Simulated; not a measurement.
Band-structure calculation, with input and output: SrIn₂O₄ (part 1 of 2)

The run: band-structure calculation of SrIn₂O₄ (Pnma, 28 atoms in the cell). Method and program: DFT PBE, scalar-relativistic, plane waves, PAW, no spin polarisation.

The structure derives from an entry of the Crystallography Open Database. Figures and captions count atoms from 1; the log counts them from 0 in places.

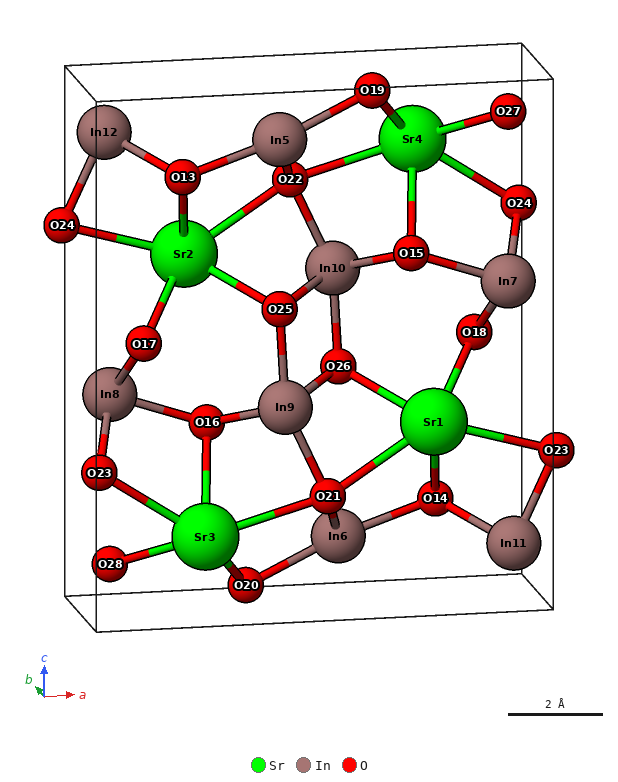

The structure as given in the input (ball-and-stick view of the cell of the calculation, seen slightly off an axis; atoms are numbered from 1 in the order of the input).

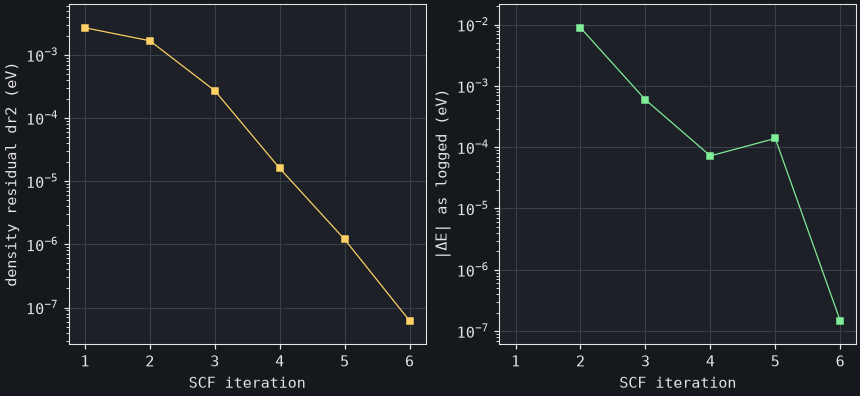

Convergence of the self-consistent field: density residual dr2 and size of the energy change against the SCF iteration. The residual falls at every step.

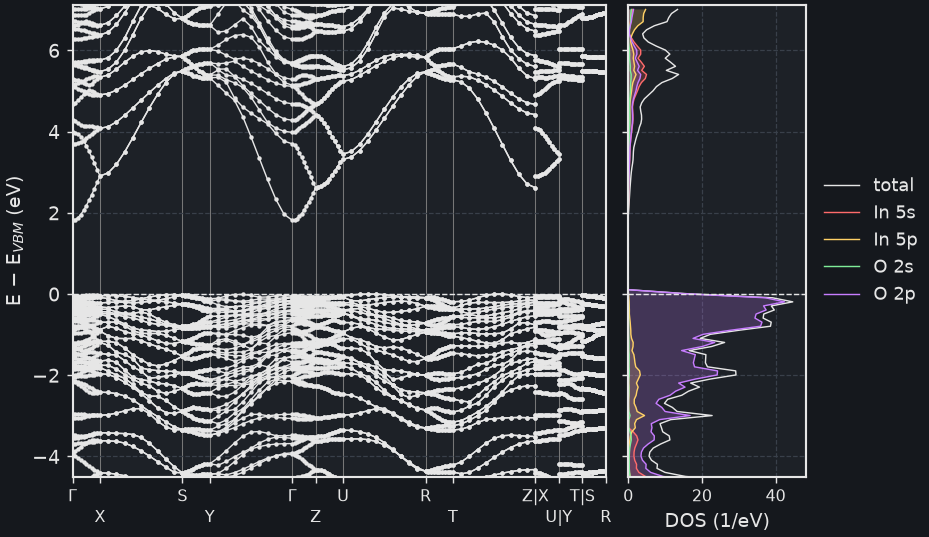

Band structure along Γ–X–S–Y–Γ–Z–U–R–T–Z|X–U|Y–T|S–R and density of states (projected on Löwdin-orthogonalised atomic shells), with energies from the valence-band top. There is a gap of 1.82 eV on this path.

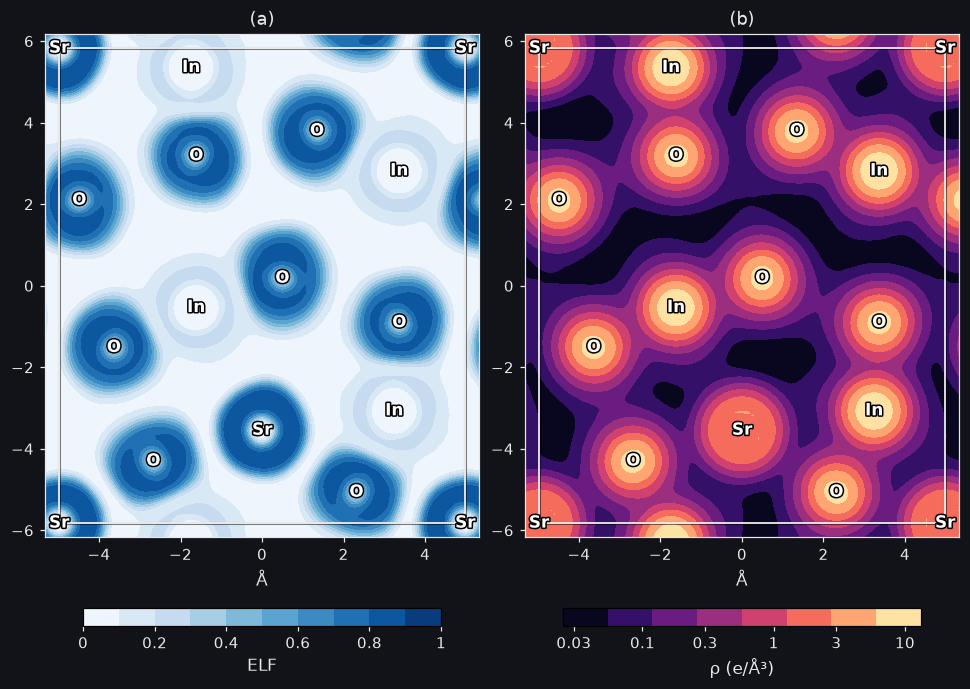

(a) electron localisation function; (b) valence charge density (pseudo) on the (010) plane of the conventional cell. Atoms in the plane: Sr, In and O. In–O (2.17 Å): the density is about 0.52 e/Å³ at the midpoint; the ELF is about 0.15 at the midpoint. In–O (2.23 Å): ρ at the midpoint is about 0.45 e/Å³; the ELF is about 0.15 at the midpoint. Sr–O (2.77 Å): ρ at the midpoint is about 0.15 e/Å³; the ELF is about 0.05 at the midpoint, which marks a closed-shell, largely ionic contact. Away from the nuclei the density in this plane falls to 0.02 e/Å³ at its lowest. The strong features right at Sr lie inside the PAW spheres (semicore, d or f shells) and say nothing about bonding. In a PAW calculation such maps are meaningful between the atoms, not at the nuclei.

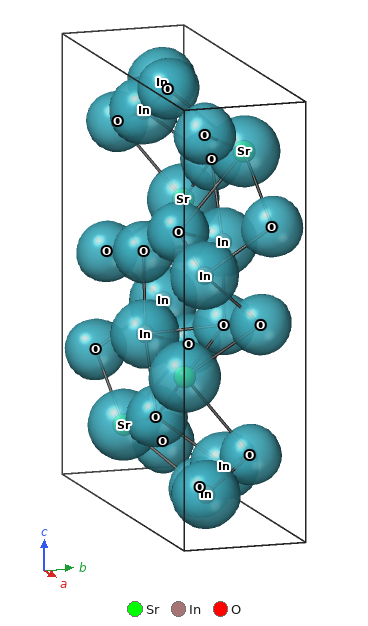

Isosurface of the valence charge density (pseudo) at 0.8 e/Å³ (cyan), seen slightly off an axis. Sticks mark near contacts. The outline is the cell set on symmetry axes. At this value the density breaks into separate islands; it holds about 70 % of the electrons treated as valence (semicore included). It is pinched off along the In–O (2.17 Å), Sr–O (2.56 Å), In–O (2.23 Å) and In–O (2.28 Å) contacts. On the grid the lowest density along these lines, outside the cores, is 0.52 e/Å³ (In–O, 2.17 Å), 0.23 e/Å³ (Sr–O, 2.56 Å), 0.44 e/Å³ (In–O, 2.23 Å) and 0.41 e/Å³ (In–O, 2.28 Å).

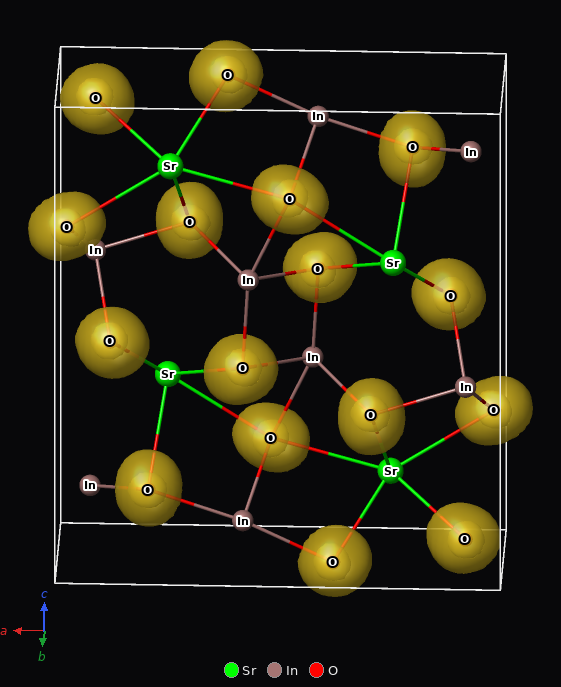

Isosurface of the ELF at 0.75 (yellow), seen at an oblique angle. Core shells and regions of very low density are left out. Sticks mark near contacts. The outline is the cell set on symmetry axes. Values along some short contacts: In–O (2.17 Å): the ELF is about 0.15 at the midpoint. Sr–O (2.56 Å): the ELF is about 0.10 at the midpoint, as expected for ionic bonding with no shared pair.

The input that produced these results follows, with the program's output.

### Input
```yaml
crystal:
  lattice:
    - [9.963051872, 0.0, 0.0]
    - [0.0, 3.3179337068, 0.0]
    - [0.0, 0.0, 11.6505884402]
  atoms:
    - { symbol: Sr, position: [0.7560601951, 0.25, 0.3477678198] }
    - { symbol: Sr, position: [0.2439398049, 0.75, 0.6522321802] }
    - { symbol: Sr, position: [0.2560601951, 0.25, 0.1522321802] }
    - { symbol: Sr, position: [0.7439398049, 0.75, 0.8477678198] }
    - { symbol: In, position: [0.4185670791, 0.25, 0.8938818796] }
    - { symbol: In, position: [0.5814329209, 0.75, 0.1061181204] }
    - { symbol: In, position: [0.9185670791, 0.25, 0.6061181204] }
    - { symbol: In, position: [0.0814329209, 0.75, 0.3938818796] }
    - { symbol: In, position: [0.4308294848, 0.25, 0.3885966188] }
    - { symbol: In, position: [0.5691705152, 0.75, 0.6114033812] }
    - { symbol: In, position: [0.9308294848, 0.25, 0.1114033812] }
    - { symbol: In, position: [0.0691705152, 0.75, 0.8885966188] }
    - { symbol: O, position: [0.2062689917, 0.25, 0.83212146] }
    - { symbol: O, position: [0.7937310083, 0.75, 0.16787854] }
    - { symbol: O, position: [0.7062689917, 0.25, 0.66787854] }
    - { symbol: O, position: [0.2937310083, 0.75, 0.33212146] }
    - { symbol: O, position: [0.1210500971, 0.25, 0.522058763] }
    - { symbol: O, position: [0.8789499029, 0.75, 0.477941237] }
    - { symbol: O, position: [0.6210500971, 0.25, 0.977941237] }
    - { symbol: O, position: [0.3789499029, 0.75, 0.022058763] }
    - { symbol: O, position: [0.5239632801, 0.25, 0.2172441856] }
    - { symbol: O, position: [0.4760367199, 0.75, 0.7827558144] }
    - { symbol: O, position: [0.0239632801, 0.25, 0.2827558144] }
    - { symbol: O, position: [0.9760367199, 0.75, 0.7172441856] }
    - { symbol: O, position: [0.4183723402, 0.25, 0.574280946] }
    - { symbol: O, position: [0.5816276598, 0.75, 0.425719054] }
    - { symbol: O, position: [0.9183723402, 0.25, 0.925719054] }
    - { symbol: O, position: [0.0816276598, 0.75, 0.074280946] }
basis:
  ecutwfc: 420
kpoints:
  mp_grid: { grid: [4, 8, 4] }
  band_path:
    path:
      - [[0.0, 0.0, 0.0], [0.5, 0.0, 0.0], [0.5, 0.5, 0.0], [0.0, 0.5, 0.0], [0.0, 0.0, 0.0], [0.0, 0.0, 0.5], [0.5, 0.0, 0.5], [0.5, 0.5, 0.5], [0.0, 0.5, 0.5], [0.0, 0.0, 0.5]]
      - [[0.5, 0.0, 0.0], [0.5, 0.0, 0.5]]
      - [[0.0, 0.5, 0.0], [0.0, 0.5, 0.5]]
      - [[0.5, 0.5, 0.0], [0.5, 0.5, 0.5]]
    npoints: 10
hamiltonian:
  xc: pbe
scf:
  occupations: { method: gaussian, width: 0.02 }
  n_extra_bands: 70
output:
  forces: true
  stress: true
  eigenvalues: true
  populations: true
  dos: { projected: true, de: 0.02, nscf_kmesh: { grid: [6, 12, 6] } }
  bader: false
  write_density: true
  write_potential: true
  elf: true
  volumetric_format: npy
```

Run as:
```bash
dft run input.yaml --threads 4 --pin off --max-ram 10240MiB --backend cpu --events-out ev --progress --plain --runs-dir out
```

### Log
```
scf.n_extra_bands = 70 over 120 filled bands (N_el = 240.0): the run solves 190 bands
Engine: dft, aarch64-unknown-linux-gnu
Pseudopotentials: kind: paw
Pseudopotential: Sr, paw, valence charge 10, recommended cutoff 420 eV (normal), Sr.paw
Pseudopotential: In, paw, valence charge 13, recommended cutoff 420 eV (normal), In.paw
Pseudopotential: O, paw, valence charge 6, recommended cutoff 420 eV (normal), O.paw
Functional definition: PBE
  parameter kappa = 0.804
  parameter beta = 0.06672455060314922
  exchange = pbe_x(kappa = kappa, mu = beta*pi^2/3)
  correlation = pbe_c(beta = beta)
Crystal: 28 atoms, lattice volume = 385.131 Å³
Basis set: ecut = 420 eV, 7581 PW (Γ), exchange–correlation on 144×48×160 points (8 copies of the dense FFT grid, shifted against one another)
Bands: 190, of which v1, the nominal top of the filled ones, is band 120 counted from 1 (119 counted from 0)
Symmetry: 8 space group operations
Space group: Pnma (ITA 62), of the structure as read, at distance tolerance 7.3e-5 Å
k-points: 45 of 128
Non-local potential: Sr, projectors of the file, l = 0: 3, l = 1: 2, l = 2: 2
Non-local potential: In, projectors of the file, l = 0: 2, l = 1: 2, l = 2: 2, l = 3: 2
Non-local potential: O, projectors of the file, l = 0: 2, l = 1: 2, l = 2: 1
PAW form: soft (Blöchl's): semilocal exchange-correlation on the pseudo side does not see the compensation charge
PAW one-centre angular grid: Sr, 110 points (default); XC on 64 Gauss nodes
PAW one-centre angular grid: In, 590 points (default); XC on 64 Gauss nodes
PAW one-centre angular grid: O, 110 points (default); XC on 64 Gauss nodes
Initial density: superposition of atomic densities (neutral atoms: chi_scale 0, normalization atom), corrected by the library's trained network
Initial wavefunctions: pseudopotential atomic-orbital guess
Functional: x = pbe(κ = 0.804, μ = 0.2195149727645171), c = pbe(β = 0.06672455060314922)
SCF iter   1: F=—  HF=-68053.463543 eV  |F-HF|=—  |Δ(HF+E_count)|=         —  Δρ=1.21e-3  dr2=2.68e-3  ethr=1.77e-3  ⟨swp⟩=7.6  Hψ=45946  notcnv=0  defer=1129
preconditioner: auto → Resta (q_TF=auto, 2.521 Å⁻¹)  ε∞=3.4  [insulator: Δε(μ)=1.817 eV  Ē_g=18.719 eV  σ=0.020 eV  W_gap=1.00  n_scr=112 (ndim 8)  ℏωp=28.8 eV  f_vac=0.003  D(μ)=0.00/eV (n_scr^D=0)  ε∞_Penn≈3.4]
SCF iter   2: F=—  HF=-68053.472434 eV  |F-HF|=—  |Δ(HF+E_count)|=   8.89e-3  Δρ=7.09e-4  dr2=1.67e-3  ethr=1.12e-6  ⟨swp⟩=3.1  Hψ=17475  notcnv=0  defer=2805
SCF iter   3: F=—  HF=-68053.473029 eV  |F-HF|=—  |Δ(HF+E_count)|=   5.95e-4  Δρ=2.39e-4  dr2=2.71e-4  ethr=6.97e-7  ⟨swp⟩=2.0  Hψ=9414  notcnv=0  defer=2805
SCF iter   4: F=—  HF=-68053.473101 eV  |F-HF|=—  |Δ(HF+E_count)|=   7.22e-5  Δρ=5.44e-5  dr2=1.60e-5  ethr=1.13e-7  ⟨swp⟩=2.2  Hψ=10242  notcnv=0  defer=2805
SCF iter   5: F=—  HF=-68053.473240 eV  |F-HF|=—  |Δ(HF+E_count)|=   1.39e-4  Δρ=1.60e-5  dr2=1.20e-6  ethr=6.66e-9  ⟨swp⟩=2.0  Hψ=10575  notcnv=0  defer=2805
SCF iter   6: F=-68053.473240 eV  HF=-68053.473240 eV  |F-HF|=4.16e-9  |Δ(HF+E_count)|=   1.48e-7  Δρ=3.99e-6  dr2=6.20e-8  ethr=4.17e-11  ⟨swp⟩=16.3  Hψ=80870  notcnv=0
SCF 1 converged in 6 iterations: F = -68053.473240 eV  dr2 = 6.20e-8
  greatest PAW one-centre occupation: 0.990 electrons in one spin orbital (limit 2), on the In atom at site 5 (counted from 0), in its partial waves of l = 2
NSCF: frozen V_eff on 124 k-points
NSCF: frozen V_eff on 112 k-points
SCF converged after 6 iterations
Free energy (F): -68053.473240 eV
Harris-Foulkes:  -68053.473240 eV  (|F-HF|=4.16e-9)
Internal energy: -68053.473240 eV  (E = F + TS)
E sigma→0 (E₀):  -68053.473240 eV
Fermi energy:    9.666121 eV
--- Per-component energies (eV) ---
  E_band       = -150.308517
  E_kinetic    = 5743.136248
  E_local      = -15377.896887  (includes V_loc(G=0)·N_el)
  E_nonlocal   = 4544.869545
  E_hartree    = 5555.668074
  E_xc         = -3591.453581
  E_vxc        = -2946.274602  (∫ρ·V_xc dr)
  E_paw        = -46589.574072  (= ΣΔE_a)
  E_vpaw       = -3225.510913  (= ΣTr[D̂ρ^β])
  E_aug_tail   = 0.038698  (compensation charges beyond the density's cutoff)
  E_ewald      = -18338.261265
  E_smearing   = -0.000000  (= −TS)
  E_closure    = 0.000000  (closes the sum)
  Σ components = -68053.473240   (vs F -68053.473240, Δ=0.00e0)
--- Forces (eV/Å), atoms counted from 1 ---
  atom   1  Sr    -0.00061563     0.00000000    -0.00205047
  atom   2  Sr     0.00061563     0.00000000     0.00205047
  atom   3  Sr    -0.00061563     0.00000000     0.00205047
  atom   4  Sr     0.00061563     0.00000000    -0.00205047
  atom   5  In     0.00275538     0.00000000     0.00201521
  atom   6  In    -0.00275538     0.00000000    -0.00201521
  atom   7  In     0.00275538     0.00000000    -0.00201521
  atom   8  In    -0.00275538     0.00000000     0.00201521
  atom   9  In    -0.00184314     0.00000000     0.00313379
  atom  10  In     0.00184314     0.00000000    -0.00313379
  atom  11  In    -0.00184314     0.00000000    -0.00313379
  atom  12  In     0.00184314     0.00000000     0.00313379
  atom  13  O      0.00066988     0.00000000    -0.00422539
  atom  14  O     -0.00066988     0.00000000     0.00422539
  atom  15  O      0.00066988     0.00000000     0.00422539
  atom  16  O     -0.00066988     0.00000000    -0.00422539
  atom  17  O     -0.00140814    -0.00000000     0.00193548
  atom  18  O      0.00140814     0.00000000    -0.00193548
  atom  19  O     -0.00140814    -0.00000000    -0.00193548
  atom  20  O      0.00140814     0.00000000     0.00193548
  atom  21  O      0.00087880     0.00000000     0.00155554
  atom  22  O     -0.00087880     0.00000000    -0.00155554
  atom  23  O      0.00087880     0.00000000    -0.00155554
  atom  24  O     -0.00087880     0.00000000     0.00155554
  atom  25  O     -0.00225898     0.00000000     0.00150887
  atom  26  O      0.00225898     0.00000000    -0.00150887
  atom  27  O     -0.00225898     0.00000000    -0.00150887
  atom  28  O      0.00225898     0.00000000     0.00150887
  max |Σ_I F_I| component: 2.71e-18 eV/Å
--- Stress (GPa, compression-positive) ---
        0.028391       0.000000       0.000000
        0.000000      -0.017575       0.000000
        0.000000       0.000000       0.029402
  P = ⅓ Tr σ = 0.0134 GPa (0.134 kbar)
--- Band table (eV; the first three rows and the last of 45) ---
```

Time and hardware: the PBE single point behind this (28 atoms in its input) took 7.7 min on 4 threads of Arm Neoverse V1, with a peak memory of 5.4 GiB. The host was shared, and the program was a development build.
